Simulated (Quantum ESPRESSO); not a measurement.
**Run report: CoPd, geometry relaxation**

The run: geometry relaxation of CoPd (P-1, 2 atoms in the cell). Method and program: Kohn-Sham DFT of a periodic cell, PBEsol, GBRV 1.5 PBEsol, spin-polarised (Quantum ESPRESSO 7.5).

The structure derives from a Materials Project entry.

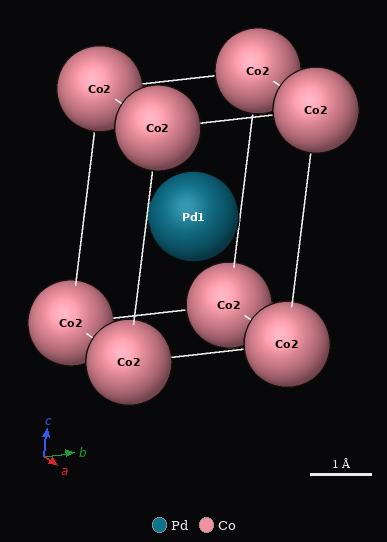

**Figure 1.** The structure as given in the input (spheres-only view of the reduced cell, seen slightly off an axis; atoms are numbered from 1 in the order of the input). An atom can appear more than once, as a periodic image.

## Input
```
&CONTROL
  calculation = 'relax'
  prefix = 'pwscf'
  outdir = './tmp'
  pseudo_dir = './pseudo'
  tprnfor = .true.
  tstress = .true.
  disk_io = 'low'
  nstep = 40
  forc_conv_thr = 0.0004
  etot_conv_thr = 1d-05
/
&SYSTEM
  ibrav = 0
  celldm(1) = 8
  nat = 2
  ntyp = 2
  ecutwfc = 56
  ecutrho = 448
  nbnd = 27
  occupations = 'smearing'
  smearing = 'fd'
  degauss = 0.00367493
  nspin = 2
  starting_magnetization(1) = 0
  starting_magnetization(2) = 0.1176
/
&ELECTRONS
  conv_thr = 4d-10
  electron_maxstep = 120
  mixing_beta = 0.3
/
&IONS
  ion_dynamics = 'bfgs'
/
ATOMIC_SPECIES
Pd   106.4200 pd_pbesol_v1.4.uspp.F.UPF
Co    58.9332 co_pbesol_v1.2.uspp.F.UPF
CELL_PARAMETERS alat
  0.3170128224650   0.1819676696974   1.0142914543156
 -0.3188483957001   0.1851469757793   1.0142914543156
  0.0018355732352  -0.3671146454767   1.0142914543156
ATOMIC_POSITIONS crystal
Pd     0.5000000000    0.5000000000    0.5000000000
Co     0.0000000000    0.0000000000    0.0000000000
K_POINTS automatic
5 5 5 0 0 0
```

Hardware: 2 threads of AMD EPYC (Zen 3), 32 GiB of memory available, shared host.

Run as:
```bash
OMP_NUM_THREADS=1 mpirun -n 2 pw.x -nk 2 -in pw.in > pw.out
```

## Output
```
This program is part of the open-source Quantum ESPRESSO suite
     for quantum simulation of materials; please cite
         "P. Giannozzi et al., J. Phys.:Condens. Matter 21 395502 (2009);
         "P. Giannozzi et al., J. Phys.:Condens. Matter 29 465901 (2017);
         "P. Giannozzi et al., J. Chem. Phys. 152 154105 (2020);
          URL
     in publications or presentations arising from this work. More details at

     Message from routine setup:
     using ibrav=0 with symmetry is DISCOURAGED, use correct ibrav instead

     K-points division:     npool     =       2
     Subspace diagonalization in iterative solution of the eigenvalue problem:
     a serial algorithm will be used

     G-vector sticks info
     --------------------
     sticks:   dense  smooth     PW     G-vecs:    dense   smooth      PW
     Sum        1491     751    241                29083    10265    1957

     Using Slab Decomposition

     bravais-lattice index     =            0
     lattice parameter (alat)  =       8.0000  a.u.
     unit-cell volume          =     181.8349 (a.u.)^3
     number of atoms/cell      =            2
     number of atomic types    =            2
     number of electrons       =        33.00
     number of Kohn-Sham states=           27
     kinetic-energy cutoff     =      56.0000  Ry
     charge density cutoff     =     448.0000  Ry
     scf convergence threshold =      4.0E-10
     mixing beta               =       0.3000
     number of iterations used =            8  plain     mixing
     energy convergence thresh.=      1.0E-05
     force convergence thresh. =      4.0E-04
     Exchange-correlation= SLA  PW   PSX  PSC
                           (   1   4  10   8   0   0   0)
     nstep                     =           40

     celldm(1)=   8.000000  celldm(2)=   0.000000  celldm(3)=   0.000000
     celldm(4)=   0.000000  celldm(5)=   0.000000  celldm(6)=   0.000000

     crystal axes: (cart. coord. in units of alat)
               a(1) = (   0.317013   0.181968   1.014291 )
               a(2) = (  -0.318848   0.185147   1.014291 )
               a(3) = (   0.001836  -0.367115   1.014291 )

     reciprocal axes: (cart. coord. in units 2 pi/alat)
               b(1) = (  1.577250  0.915868  0.328637 )
               b(2) = ( -1.568170  0.900141  0.328637 )
               b(3) = ( -0.009080 -1.816009  0.328637 )

     PseudoPot. # 1 for Pd read from file:
     pd_pbesol_v1.4.uspp.F.UPF
     Pseudo is Ultrasoft + core correction, Zval = 16.0
     Generated by new atomic code, or converted to UPF format
     Using radial grid of  887 points,  6 beta functions with:
                l(1) =   0
                l(2) =   0
                l(3) =   1
                l(4) =   1
                l(5) =   2
                l(6) =   2
     Q(r) pseudized with  8 coefficients,  rinner =    1.130   1.130   1.130
                                                       1.130   1.130

     PseudoPot. # 2 for Co read from file:
     co_pbesol_v1.2.uspp.F.UPF
     Pseudo is Ultrasoft + core correction, Zval = 17.0
     Generated by new atomic code, or converted to UPF format
     Using radial grid of  863 points,  6 beta functions with:
                l(1) =   0
                l(2) =   0
                l(3) =   1
                l(4) =   1
                l(5) =   2
                l(6) =   2
     Q(r) pseudized with  8 coefficients,  rinner =    1.200   1.200   1.200
                                                       1.200   1.200

     atomic species   valence    mass     pseudopotential
     Pd               16.00   106.42000     Pd( 1.00)
     Co               17.00    58.93320     Co( 1.00)

     Starting magnetic structure
     atomic species   magnetization
     Pd              0.000
     Co              0.118

      2 Sym. Ops., with inversion, found

   Cartesian axes

     site n.     atom                  positions (alat units)
         1        Pd     tau(   1) = (   0.0000000   0.0000000   1.5214372  )
         2        Co     tau(   2) = (   0.0000000   0.0000000   0.0000000  )

     number of k points=    63  Fermi-Dirac smearing, width (Ry)=  0.0037
                       cart. coord. in units 2pi/alat
        k(    1) = (   0.0000000   0.0000000   0.0000000), wk =   0.0080000
        k(    2) = (  -0.0018160  -0.3632017   0.0657273), wk =   0.0160000
        k(    3) = (  -0.0036320  -0.7264034   0.1314547), wk =   0.0160000
        k(    4) = (  -0.3136339   0.1800281   0.0657273), wk =   0.0160000
        k(    5) = (  -0.3154499  -0.1831736   0.1314547), wk =   0.0160000
        k(    6) = (  -0.3172659  -0.5463753   0.1971820), wk =   0.0160000
        k(    7) = (  -0.3100019   0.9064316  -0.0657273), wk =   0.0160000
        k(    8) = (  -0.3118179   0.5432299   0.0000000), wk =   0.0160000
        k(    9) = (  -0.6272678   0.3600563   0.1314547), wk =   0.0160000
        k(   10) = (  -0.6290838  -0.0031454   0.1971820), wk =   0.0160000
        k(   11) = (  -0.6308998  -0.3663471   0.2629093), wk =   0.0160000
        k(   12) = (  -0.6236358   1.0864597   0.0000000), wk =   0.0160000
        k(   13) = (  -0.6254518   0.7232580   0.0657273), wk =   0.0160000
        k(   14) = (   0.3154499   0.1831736   0.0657273), wk =   0.0160000
        k(   15) = (   0.3136339  -0.1800281   0.1314547), wk =   0.0160000
        k(   16) = (   0.3118179  -0.5432299   0.1971820), wk =   0.0160000
        k(   17) = (   0.3190819   0.9095770  -0.0657273), wk =   0.0160000
        k(   18) = (   0.3172659   0.5463753  -0.0000000), wk =   0.0160000
        k(   19) = (   0.0018160   0.3632017   0.1314547), wk =   0.0160000
        k(   20) = (   0.0000000  -0.0000000   0.1971820), wk =   0.0160000
        k(   21) = (  -0.0018160  -0.3632017   0.2629093), wk =   0.0160000
        k(   22) = (   0.0054480   1.0896051  -0.0000000), wk =   0.0160000
        k(   23) = (   0.0036320   0.7264034   0.0657273), wk =   0.0160000
        k(   24) = (  -0.3118179   0.5432299   0.1971820), wk =   0.0160000
        k(   25) = (  -0.3136339   0.1800281   0.2629093), wk =   0.0160000
        k(   26) = (  -0.3154499  -0.1831736   0.3286366), wk =   0.0160000
        k(   27) = (  -0.3081859   1.2696333   0.0657273), wk =   0.0160000
        k(   28) = (  -0.3100019   0.9064316   0.1314547), wk =   0.0160000
        k(   29) = (   0.9427177  -0.1768827  -0.0657273), wk =   0.0160000
        k(   30) = (   0.9409017  -0.5400844  -0.0000000), wk =   0.0160000
        k(   31) = (   0.9390857  -0.9032861   0.0657273), wk =   0.0160000
        k(   32) = (   0.9463497   0.5495207  -0.1971820), wk =   0.0160000
        k(   33) = (   0.9445337   0.1863190  -0.1314547), wk =   0.0160000
        k(   34) = (   0.6290838   0.0031454  -0.0000000), wk =   0.0160000
        k(   35) = (   0.6272678  -0.3600563   0.0657273), wk =   0.0160000
        k(   36) = (   0.6254518  -0.7232580   0.1314547), wk =   0.0160000
        k(   37) = (   0.6327158   0.7295488  -0.1314547), wk =   0.0160000
        k(   38) = (   0.6308998   0.3663471  -0.0657273), wk =   0.0160000
        k(   39) = (   0.6308998   0.3663471   0.1314547), wk =   0.0160000
        k(   40) = (   0.6290838   0.0031454   0.1971820), wk =   0.0160000
        k(   41) = (   0.6272678  -0.3600563   0.2629093), wk =   0.0160000
        k(   42) = (   0.6345318   1.0927505  -0.0000000), wk =   0.0160000
        k(   43) = (   0.6327158   0.7295488   0.0657273), wk =   0.0160000
        k(   44) = (   0.3172659   0.5463753   0.1971820), wk =   0.0160000
        k(   45) = (   0.3154499   0.1831736   0.2629093), wk =   0.0160000
        k(   46) = (   0.3136339  -0.1800281   0.3286366), wk =   0.0160000
        k(   47) = (   0.3208979   1.2727787   0.0657273), wk =   0.0160000
        k(   48) = (   0.3190819   0.9095770   0.1314547), wk =   0.0160000
        k(   49) = (   0.0036320   0.7264034   0.2629093), wk =   0.0160000
        k(   50) = (   0.0018160   0.3632017   0.3286366), wk =   0.0160000
        k(   51) = (   0.0000000  -0.0000000   0.3943640), wk =   0.0160000
        k(   52) = (   0.0072640   1.4528068   0.1314547), wk =   0.0160000
        k(   53) = (   0.0054480   1.0896051   0.1971820), wk =   0.0160000
        k(   54) = (   1.2581676   0.0062908  -0.0000000), wk =   0.0160000
        k(   55) = (   1.2563516  -0.3569109   0.0657273), wk =   0.0160000
        k(   56) = (   1.2545356  -0.7201126   0.1314547), wk =   0.0160000
        k(   57) = (   1.2617996   0.7326943  -0.1314547), wk =   0.0160000
        k(   58) = (   1.2599836   0.3694925  -0.0657273), wk =   0.0160000
        k(   59) = (   0.9445337   0.1863190   0.0657273), wk =   0.0160000
        k(   60) = (   0.9427177  -0.1768827   0.1314547), wk =   0.0160000
        k(   61) = (   0.9409017  -0.5400844   0.1971820), wk =   0.0160000
        k(   62) = (   0.9481657   0.9127224  -0.0657273), wk =   0.0160000
        k(   63) = (   0.9463497   0.5495207  -0.0000000), wk =   0.0160000

     Dense  grid:    29083 G-vectors     FFT dimensions: (  60,  60,  60)

     Smooth grid:    10265 G-vectors     FFT dimensions: (  45,  45,  45)

     Check: negative core charge=   -0.000015
     Generating pointlists ...
     new r_m :   0.2579 (alat units)  2.0630 (a.u.) for type    1
     new r_m :   0.2579 (alat units)  2.0630 (a.u.) for type    2

     Initial potential from superposition of free atoms

     starting charge      31.5000, renormalised to      33.0000

     negative rho (up, down):  3.863E-02 3.864E-02
     Starting wfcs are   25 randomized atomic wfcs +    2 random wfcs

     Self-consistent Calculation

     iteration #  1     ecut=    56.00 Ry     beta= 0.30
     Davidson diagonalization with overlap
     ethr =  1.00E-02,  avg # of iterations =  4.7

     negative rho (up, down):  3.832E-02 3.828E-02

     total energy              =    -495.68222699 Ry
     estimated scf accuracy    <       6.65077983 Ry

     total magnetization       =     1.79 Bohr mag/cell
     absolute magnetization    =     1.84 Bohr mag/cell

     iteration #  2     ecut=    56.00 Ry     beta= 0.30
     Davidson diagonalization with overlap
     ethr =  1.00E-02,  avg # of iterations =  2.0

     negative rho (up, down):  3.848E-02 3.840E-02

     total energy              =    -496.88021097 Ry
     estimated scf accuracy    <       0.04070705 Ry

     total magnetization       =     2.03 Bohr mag/cell
     absolute magnetization    =     2.14 Bohr mag/cell

     iteration #  3     ecut=    56.00 Ry     beta= 0.30
     Davidson diagonalization with overlap
     ethr =  1.23E-04,  avg # of iterations =  2.3

     negative rho (up, down):  3.854E-02 3.844E-02

     total energy              =    -496.87919325 Ry
     estimated scf accuracy    <       0.24010312 Ry

     total magnetization       =     2.60 Bohr mag/cell
     absolute magnetization    =     2.65 Bohr mag/cell

     iteration #  4     ecut=    56.00 Ry     beta= 0.30
     Davidson diagonalization with overlap
     ethr =  1.23E-04,  avg # of iterations =  1.1

     negative rho (up, down):  3.883E-02 3.860E-02

     total energy              =    -496.88730572 Ry
     estimated scf accuracy    <       0.00860385 Ry

     total magnetization       =     2.19 Bohr mag/cell
     absolute magnetization    =     2.31 Bohr mag/cell

     iteration #  5     ecut=    56.00 Ry     beta= 0.30
     Davidson diagonalization with overlap
     ethr =  2.61E-05,  avg # of iterations =  1.7

     negative rho (up, down):  3.895E-02 3.862E-02

     total energy              =    -496.88761875 Ry
     estimated scf accuracy    <       0.00325195 Ry

     total magnetization       =     2.19 Bohr mag/cell
     absolute magnetization    =     2.36 Bohr mag/cell

     iteration #  6     ecut=    56.00 Ry     beta= 0.30
     Davidson diagonalization with overlap
     ethr =  9.85E-06,  avg # of iterations =  1.9

     negative rho (up, down):  3.904E-02 3.867E-02

     total energy              =    -496.88770201 Ry
     estimated scf accuracy    <       0.02399680 Ry

     total magnetization       =     2.38 Bohr mag/cell
     absolute magnetization    =     2.54 Bohr mag/cell

     iteration #  7     ecut=    56.00 Ry     beta= 0.30
     Davidson diagonalization with overlap
     ethr =  9.85E-06,  avg # of iterations =  1.1

     negative rho (up, down):  3.908E-02 3.867E-02

     total energy              =    -496.88892870 Ry
     estimated scf accuracy    <       0.00011302 Ry

     total magnetization       =     2.30 Bohr mag/cell
     absolute magnetization    =     2.48 Bohr mag/cell

     iteration #  8     ecut=    56.00 Ry     beta= 0.30
     Davidson diagonalization with overlap
     ethr =  3.42E-07,  avg # of iterations =  1.1

     negative rho (up, down):  3.918E-02 3.863E-02

     total energy              =    -496.88894330 Ry
     estimated scf accuracy    <       0.00015444 Ry

     total magnetization       =     2.32 Bohr mag/cell
     absolute magnetization    =     2.51 Bohr mag/cell

     iteration #  9     ecut=    56.00 Ry     beta= 0.30
     Davidson diagonalization with overlap
     ethr =  3.42E-07,  avg # of iterations =  1.5

     negative rho (up, down):  3.916E-02 3.861E-02

     total energy              =    -496.88900559 Ry
     estimated scf accuracy    <       0.00001247 Ry

     total magnetization       =     2.36 Bohr mag/cell
     absolute magnetization    =     2.55 Bohr mag/cell

     iteration # 10     ecut=    56.00 Ry     beta= 0.30
     Davidson diagonalization with overlap
     ethr =  3.78E-08,  avg # of iterations =  1.1

     negative rho (up, down):  3.917E-02 3.860E-02

     total energy              =    -496.88900778 Ry
     estimated scf accuracy    <       0.00000554 Ry

     total magnetization       =     2.37 Bohr mag/cell
     absolute magnetization    =     2.55 Bohr mag/cell

     iteration # 11     ecut=    56.00 Ry     beta= 0.30
     Davidson diagonalization with overlap
     ethr =  1.68E-08,  avg # of iterations =  1.2

     negative rho (up, down):  3.917E-02 3.859E-02

     total energy              =    -496.88900930 Ry
     estimated scf accuracy    <       0.00000042 Ry

     total magnetization       =     2.37 Bohr mag/cell
     absolute magnetization    =     2.56 Bohr mag/cell

     iteration # 12     ecut=    56.00 Ry     beta= 0.30
     Davidson diagonalization with overlap
     ethr =  1.26E-09,  avg # of iterations =  1.5

     negative rho (up, down):  3.917E-02 3.859E-02

     total energy              =    -496.88900941 Ry
     estimated scf accuracy    <       0.00000015 Ry

     total magnetization       =     2.37 Bohr mag/cell
     absolute magnetization    =     2.56 Bohr mag/cell

     iteration # 13     ecut=    56.00 Ry     beta= 0.30
     Davidson diagonalization with overlap
     ethr =  4.66E-10,  avg # of iterations =  1.0

     negative rho (up, down):  3.917E-02 3.859E-02

     total energy              =    -496.88900943 Ry
     estimated scf accuracy    <          9.3E-09 Ry

     total magnetization       =     2.37 Bohr mag/cell
     absolute magnetization    =     2.56 Bohr mag/cell

     iteration # 14     ecut=    56.00 Ry     beta= 0.30
     Davidson diagonalization with overlap
     ethr =  2.82E-11,  avg # of iterations =  1.3

     negative rho (up, down):  3.917E-02 3.859E-02

     total energy              =    -496.88900943 Ry
     estimated scf accuracy    <          7.0E-10 Ry

     total magnetization       =     2.37 Bohr mag/cell
     absolute magnetization    =     2.56 Bohr mag/cell

     iteration # 15     ecut=    56.00 Ry     beta= 0.30
     Davidson diagonalization with overlap
     ethr =  2.12E-12,  avg # of iterations =  1.6

     negative rho (up, down):  3.917E-02 3.859E-02

     Magnetic moment per site  (integrated on atomic sphere of radius R)
     atom   1 (R=0.258)  charge= 14.2243  magn=  0.3888
     atom   2 (R=0.258)  charge= 15.7388  magn=  2.0669

     End of self-consistent calculation

     Number of k-points >= 100: set verbosity='high' to print the bands.

     the Fermi energy is    17.6284 ev

!    total energy              =    -496.88900943 Ry
     estimated scf accuracy    <          1.3E-10 Ry
     smearing contrib. (-TS)   =      -0.00206463 Ry
     internal energy E=F+TS    =    -496.88694480 Ry

     The total energy is F=E-TS. E is the sum of the following terms:
     one-electron contribution =    -213.71114940 Ry
     hartree contribution      =     130.10776845 Ry
     xc contribution           =     -63.43590513 Ry
     ewald contribution        =    -349.84765873 Ry

     total magnetization       =     2.37 Bohr mag/cell
     absolute magnetization    =     2.56 Bohr mag/cell

     convergence has been achieved in  15 iterations

     negative rho (up, down):  3.917E-02 3.859E-02

     Forces acting on atoms (cartesian axes, Ry/au):

     atom    1 type  1   force =     0.00000000    0.00000000    0.00000000
     atom    2 type  2   force =     0.00000000    0.00000000    0.00000000

     Total force =     0.000000     Total SCF correction =     0.000000

     Computing stress (Cartesian axis) and pressure

     negative rho (up, down):  3.917E-02 3.859E-02
          total   stress  (Ry/bohr**3)                   (kbar)     P=      -78.12
  -0.00042574   0.00003937  -0.00002548          -62.63        5.79       -3.75
   0.00003937  -0.00042485   0.00000008            5.79      -62.50        0.01
  -0.00002548   0.00000008  -0.00074261           -3.75        0.01     -109.24

     BFGS Geometry Optimization
     Energy error            =      0.0E+00 Ry
     Gradient error          =      0.0E+00 Ry/Bohr

     bfgs converged in   1 scf cycles and   0 bfgs steps
     (criteria: energy <  1.0E-05 Ry, force <  4.0E-04 Ry/Bohr)

     End of BFGS Geometry Optimization

     Final energy             =    -496.8890094324 Ry
Begin final coordinates

ATOMIC_POSITIONS (crystal)
Pd               0.5000000000        0.5000000000        0.5000000000
Co               0.0000000000        0.0000000000        0.0000000000
End final coordinates

=------------------------------------------------------------------------------=
   JOB DONE.
=------------------------------------------------------------------------------=
```

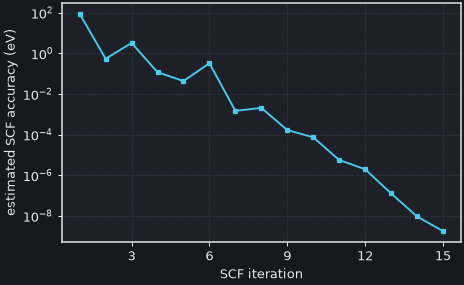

**Figure 2.** Convergence of the self-consistent field: estimated SCF accuracy against the iteration. The field takes 15 iterations in all.

## Summary

```csv
quantity,value
outcome,converged
space group (tolerance 0.01 Å),P-1 (2)
electrons treated,33
free energy,−6760.5194 eV
Fermi energy,17.628 eV
gap on the k-point mesh,none (metallic)
net moment of the cell,2.37 μB
integrated absolute moment,2.56 μB
pressure,−7.81 GPa
final volume,26.95 Å³
largest force (length of the vector),under 0.001 eV/Å
wall time,2.2 min (CPU time 4.4 min)
peak memory,0.34 GiB
```

## Remarks

Notes on the run: negative rho. Points of doubt noted for this run: coarse mesh. The k-point mesh may be coarse for a cell of this size, so the results may not be converged.
